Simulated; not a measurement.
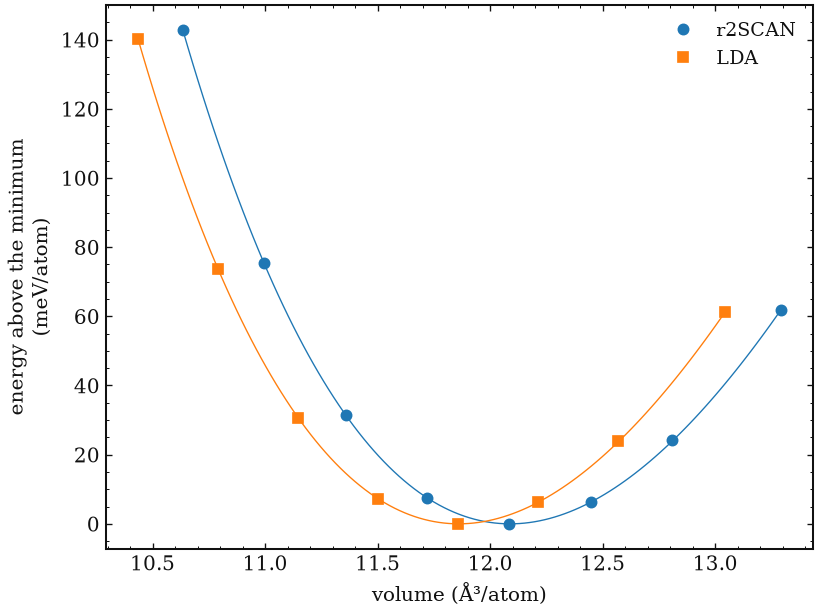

The picture above shows the energy above the minimum against volume, with one curve for each functional, for SnO₂ (space group P4_2/mnm).

How it was computed, with an electronic-structure code: third-order Birch-Murnaghan fit to density functional energies at scaled volumes of the given relaxed cell, shape and atoms relaxed at each volume (as far as symmetry leaves them free); energies count from the fitted minimum; plane waves with PAW datasets, Γ-centred k mesh. All runs: no spin polarisation.

- k mesh: 6×6×6
- occupations: Gaussian
- smearing width: 0.02 eV

Settings that differ: r2SCAN: wave cutoff 500 eV; LDA: wave cutoff 420 eV.

Order the curves by fitted equilibrium volume, smallest first.

Answer. LDA 11.86, r2SCAN 12.09 Å³/atom.

Keep in mind: a crossing between the sampled k points may be missed (LDA); structure snapped to symmetry.

Timing: 16 of the runs behind this (inputs of 12 atoms) took 25 s to 4 min of wall time each (median 71 s), on 2 threads of various AMD EPYC and Arm Neoverse processors. The hosts were shared, and the program was a development build.
